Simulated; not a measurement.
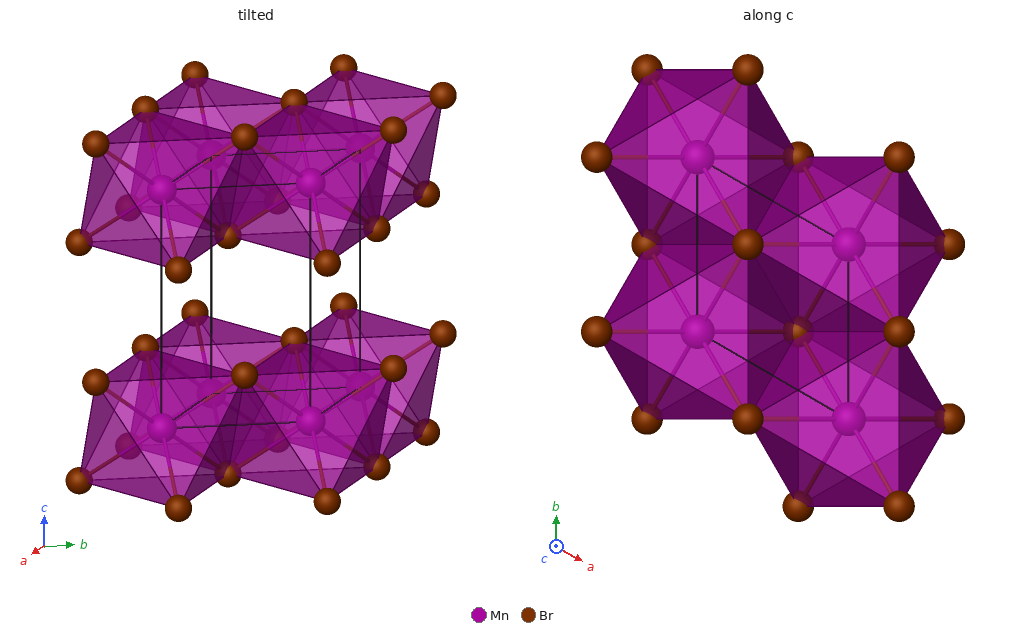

A polyhedral rendering, viewed slightly off an axis and along the c axis. One conventional unit cell is framed, with atoms on its boundary repeated. Some atoms of the next cells are drawn as well.

MnBr₂, cadmium iodide (CdI₂, 1T) type, space group P-3m1 (No. 164), a = 3.820 Å, b = 3.820 Å, c = 6.190 Å, α = 90.00°, β = 90.00°, γ = 120.00°. Provenance: a structure as deposited in the Crystallography Open Database. Earlier steps of the study, as a rule a relaxation of our own, may have changed the cell and positions, so they can lie some per cent off the listed ones. A calculation with the program used it as input.

This one geometry was computed with an electronic-structure code (DFT, plane waves, PAW) at three levels of theory: PBE, PBE+U (U_eff = 4.90 eV on Mn d) and PBE+U (U_eff = 3.90 eV on Mn d).

### Which level gives the highest pressure at this volume, and what does that say about its equilibrium volume?

Highest: PBE+U (U_eff = 4.90 eV on Mn d) (3.3 GPa) and PBE+U (U_eff = 3.90 eV on Mn d) (2.9 GPa), which points to the largest equilibrium volume. Lowest, with the smallest volume: PBE (1.2 GPa). Levels within 0.5 GPa of each other can't be told apart.

### How does the band gap change with the level of theory?

PBE: a gap of 1.42 eV on the k-mesh; PBE+U (U_eff = 3.90 eV on Mn d): a gap of 3.32 eV on the k-mesh; PBE+U (U_eff = 4.90 eV on Mn d): a gap of 3.39 eV on the k-mesh.

### Collect the results in a table.

| level | cutoff (eV) | k-mesh of the run's cell | gap (eV) | pressure (GPa) | absolute moment (μB/atom) |
| --- | --- | --- | --- | --- | --- |
| PBE | 420 | 10×10×6 | 1.42 | 1.2 | 1.67 |
| PBE+U (U_eff = 4.90 eV on Mn d) | 420 | 8×8×4 | 3.39 | 3.3 | 1.67 |
| PBE+U (U_eff = 3.90 eV on Mn d) | 420 | 8×8×4 | 3.32 | 2.9 | 1.67 |

Gaps are taken on the k-mesh, the band path or extra points of each run.

Wall time of the runs with 3 atoms in the input: PBE+U single point (2 runs), 0.8 to 2.6 s each; PBE single point, 5.8 s. They ran on 4 threads of various AMD EPYC and Arm Neoverse processors. Launch command: `dft run input.yaml --threads 4 --pin off --max-ram 9216MiB --backend cpu --events-out ev --progress --plain --runs-dir out`. The times give a sense of scale, and aren't a controlled comparison. The hosts were shared with other jobs. The program was a development build.
